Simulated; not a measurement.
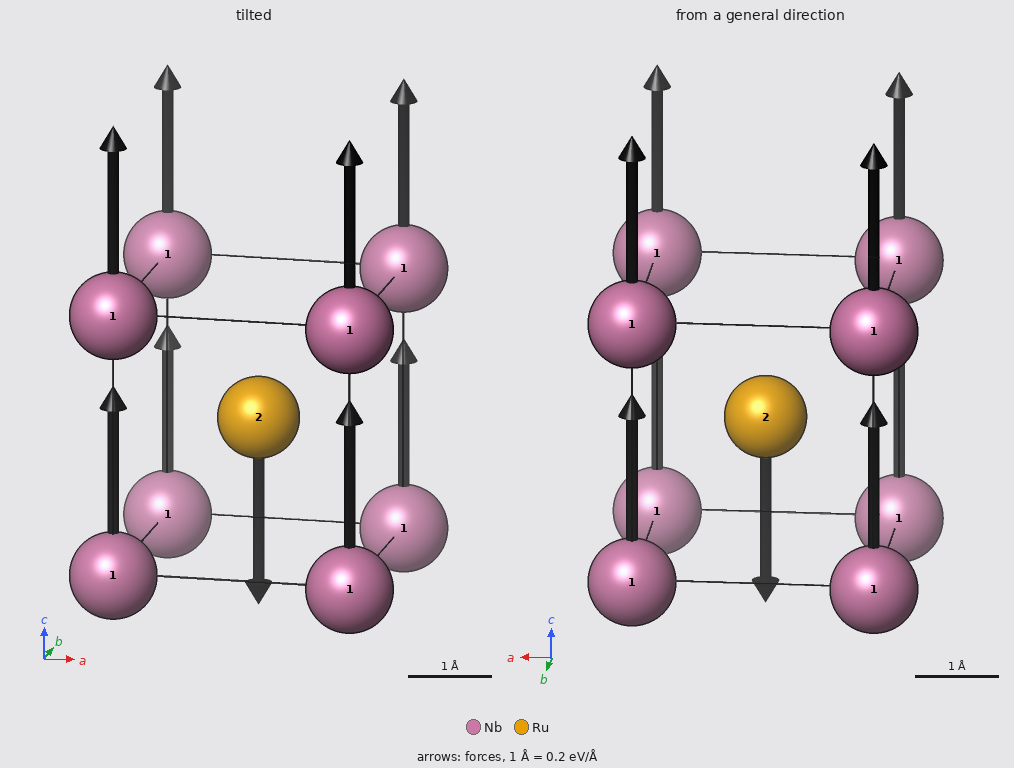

Drawn in the spheres-only manner and seen slightly off an axis and from a general direction. The lines enclose the simulation cell; boundary atoms appear with their images. The arrows are the computed forces on the atoms.

System: NbRu. Computed with DFT PBE, scalar-relativistic, plane waves, PAW. Settings: wavefunction cutoff 420 eV, a 12×12×12 k-point mesh, Gaussian smearing of 0.1 eV, no spin polarisation.

Question: Is the structure at a minimum of the energy?

Answer: No. The atoms still feel forces of up to about 0.38 eV/Å, far above a usual threshold of 0.01 to 0.03 eV/Å.

Question: Which atom is pushed hardest?

Answer: Nb1 and Ru2, about 0.38 eV/Å.

Origin of the cell: a structure as deposited in the Crystallography Open Database. The cell was then strained or its atoms displaced on purpose. It was the input of a calculation with the program.

The PBE single point behind this (2 atoms in its input) took 13 s of wall time on one thread (processor not recorded). The command was `dft run input.yaml --threads 1 --pin off --max-ram 1331MiB --backend cpu --events-out ev --progress --plain --runs-dir out`. The program was a development build.
